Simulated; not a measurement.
Structure data:

```yaml
crystal:
  lattice:
    - [2.44561, 0.00000, 0.00000]
    - [0.00000, 4.23344, 0.00000]
    - [0.00000, 0.00000, 6.72492]
  atoms:
    - { symbol: C, position: [0.50000, 0.66669, 0.50000] }
    - { symbol: C, position: [0.00000, 0.83331, 0.50000] }
    - { symbol: C, position: [0.50000, 0.16669, 0.00000] }
    - { symbol: C, position: [0.00000, 0.33331, 0.00000] }
    - { symbol: C, position: [0.00000, 0.66669, 0.00000] }
    - { symbol: C, position: [0.50000, 0.83331, 0.00000] }
    - { symbol: C, position: [0.00000, 0.16669, 0.50000] }
    - { symbol: C, position: [0.50000, 0.33331, 0.50000] }
```

> Before looking at a picture, describe the arrangement of atoms.

The element is carbon. The symmetry is that of Fmmm (No. 69), on a face-centred orthorhombic lattice. The cell holds eight atoms. C bonds to three C in a trigonal planar arrangement at 1.41 Å. The contacts within bonding distance build C layers parallel to (001).

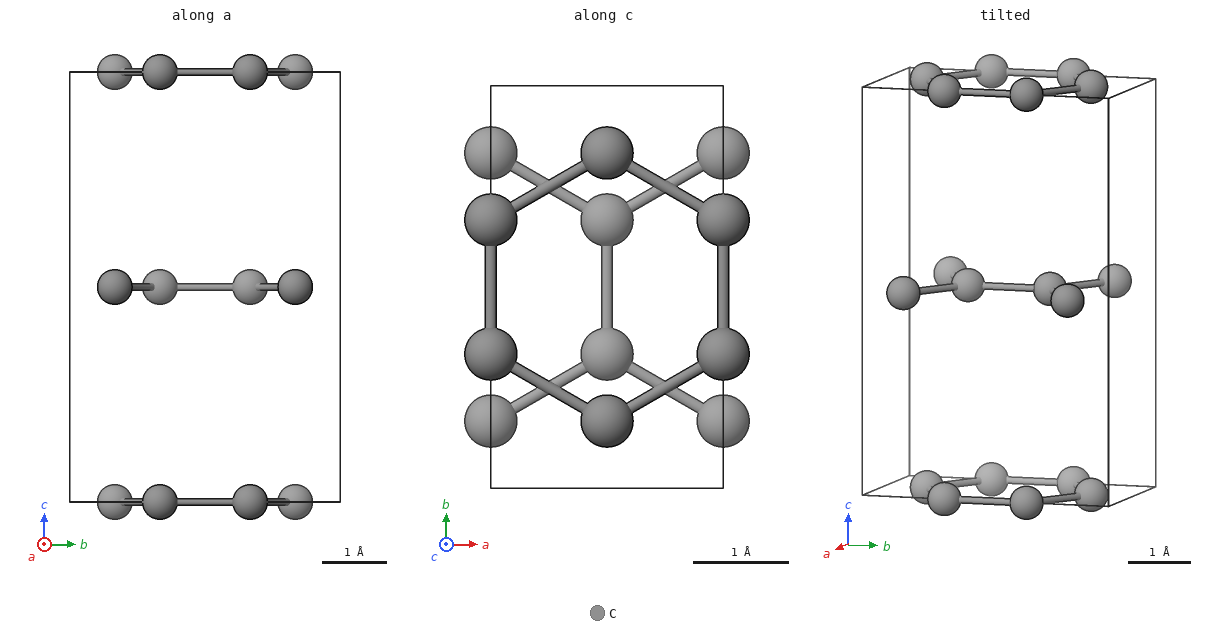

An orthographic ball-and-stick view of the structure, along the a axis, along the c axis and slightly off an axis. One conventional unit cell is outlined, and atoms on its boundary appear in each equivalent place.

The initial geometry was a structure listed in the Materials Project. The geometry was optimised with DFT LDA, scalar-relativistic, plane waves, PAW.

Time and hardware: a run of the LDA cell relaxation behind this (4 atoms in its input) took 2.2 min on one thread of Intel Xeon 6975P-C (Granite Rapids), with a peak memory of 0.51 GiB. Command: `dft run input.yaml --threads 1 --pin off --max-ram 3072MiB --backend cpu --events-out ev --progress --plain --runs-dir out`. The host was shared, so the time is rough. The program was a development build.
